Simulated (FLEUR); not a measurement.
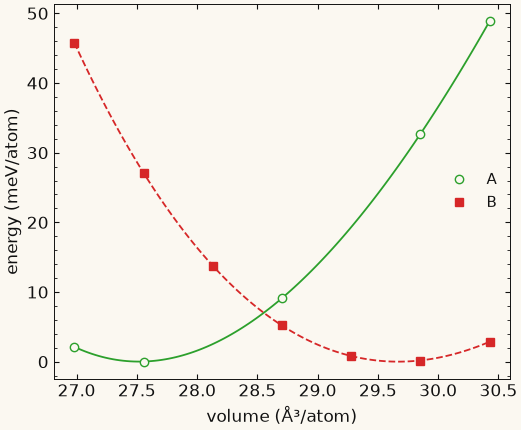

The figure compares two calculations of the energy against volume, each curve from its own zero. The first is for SnSb, space group R-3m (No. 166).

The cell holds 2 atoms.

Computed with FLEUR MaX-R8.1 (later development tree): all-electron LAPW DFT, no spin polarisation; energies at scaled volumes of the given cell, shape and fractions fixed, counted from the fit's minimum, third-order Birch-Murnaghan fit. Level: PBE.

k mesh 8×8×8; occupations Fermi–Dirac; smearing width 0.05 eV; potentials all electron; program settings basis FLAPW, kmax 4.1 1/bohr.

In the second, the level changes from PBE to LDA. The second calculation uses k mesh 8×8×8.

Q: Which of A and B is the second calculation, and what did the change do?

A: A. The equilibrium volume falls from 29.67 to 27.52 Å³/atom (−7.2 %) and the bulk modulus rises from 49.6 to 62.1 GPa (+25 %). As usual, the local density approximation binds more tightly than this gradient-corrected functional.

For both, limits of the calculation: the atomic fractions, and in a volume scan the shape, are frozen while scaling, which makes layered, chain and framework solids too stiff.

V0 and the bulk modulus come from third-order Birch–Murnaghan fits.
